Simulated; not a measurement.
## Sc₂Co (space group I4/mcm, No. 140): the states at the Fermi level

```yaml
crystal:
  lattice:
    - [-3.18850, 3.18850, 2.80900]
    - [3.18850, -3.18850, 2.80900]
    - [3.18850, 3.18850, -2.80900]
  atoms:
    - { symbol: Sc, position: [0.67440, 0.17440, 0.84880] }
    - { symbol: Sc, position: [0.17440, 0.32560, 0.50000] }
    - { symbol: Sc, position: [0.32560, 0.82560, 0.15120] }
    - { symbol: Sc, position: [0.82560, 0.67440, 0.50000] }
    - { symbol: Co, position: [0.25000, 0.25000, 0.00000] }
    - { symbol: Co, position: [0.75000, 0.75000, 0.00000] }
```

Method: DFT LDA, scalar-relativistic, plane waves, PAW; levels and slopes on a dense k mesh at the converged density. Started with collinear moments, which vanished: the result is non-magnetic and both spins have the same bands. The levels come from a k mesh of 24×24×24 points. Cell and positions as given, without relaxation (residual pressure −9 GPa, largest force 0.3 eV/Å).

## 1. The sheets

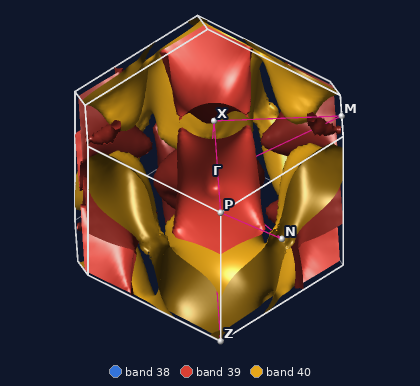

The figure shows the computed Fermi surface of this crystal. Each colour is one band. The brighter face of a sheet looks towards empty states.

Q: What does each sheet look like, and where are the electron and hole pockets?

A: Three bands cross the Fermi level; this is a three-dimensional metal.

Band 38: one hole pocket in a ring or shell around Γ (0.47 % of the zone), only 40 meV deep.
Band 39: two hole pockets centred at P (each 10 % of the zone), one hole pocket centred at Γ (2.7 % of the zone) and one hole pocket in a ring or shell around M (0.26 % of the zone), only 40 meV deep.
Band 40: an open sheet between a empty part that runs through the repeated zones in all directions and a filled one that does so in two.
A pocket cut by a face of the zone is counted once with the part on the opposite face.
The shape of the surface of all these bands changes its kind within 0.03 eV of this level, so small parts may appear, vanish, join or separate.

## 2. Speeds

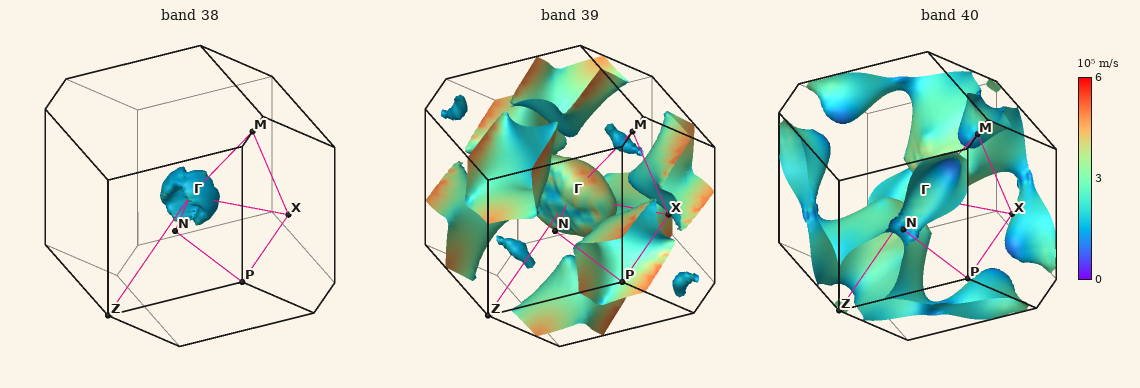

Fermi surface of this crystal, coloured by the Fermi speed.

Q: Give the range and mean of the Fermi speed for each band.

A: Band 38: 1.5 to 2.0 × 10⁵ m/s over most of the sheet, 1.7 × 10⁵ m/s on average over states. Band 39: 1.6 to 4.7 × 10⁵ m/s over most of the sheet, 2.7 × 10⁵ m/s on average over states. Band 40: 1.2 to 3.5 × 10⁵ m/s over most of the sheet, 2.2 × 10⁵ m/s on average over states.

## 3. Cuts and bands

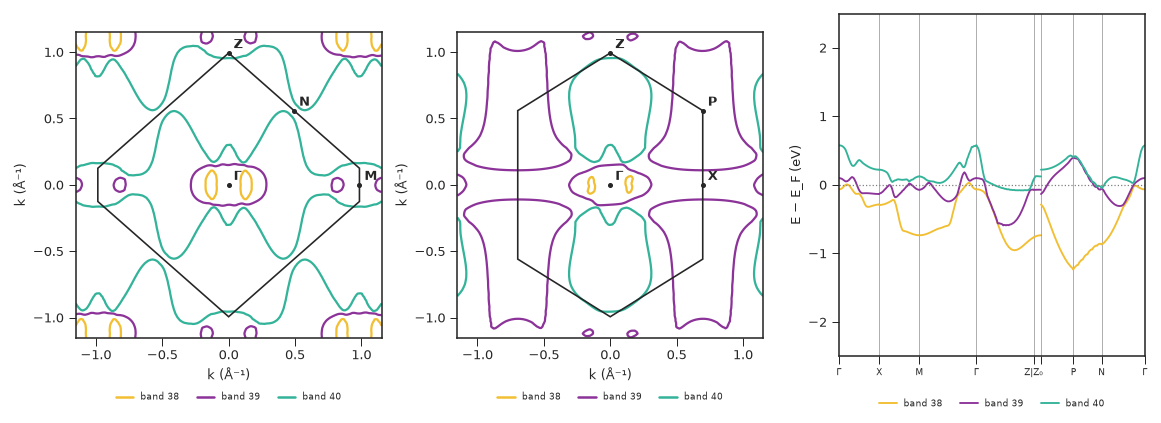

This crystal: cuts through the Fermi surface in the plane through Γ, M and Z and the plane through Γ, X and P, and the bands that cross the Fermi level.

Q: For each band, read its level at the labelled points (eV from the Fermi level).

A:
| band | Γ | M | X | P | N |
| --- | --- | --- | --- | --- | --- |
| band 38 | −0.07 | −0.73 | −0.29 | −1.23 | −0.87 |
| band 39 | +0.10 | −0.07 | −0.13 | +0.40 | −0.05 |
| band 40 | +0.58 | +0.12 | +0.22 | +0.40 | −0.05 |

Negative values are filled states.

Necks and pockets thinner than about two mesh steps aren't resolved, so separate pockets may in truth be joined.

The run (self-consistency and the dense mesh) took 9.2 min on 2 threads of Arm Neoverse N1, on a shared host, peak memory 4.1 GiB.
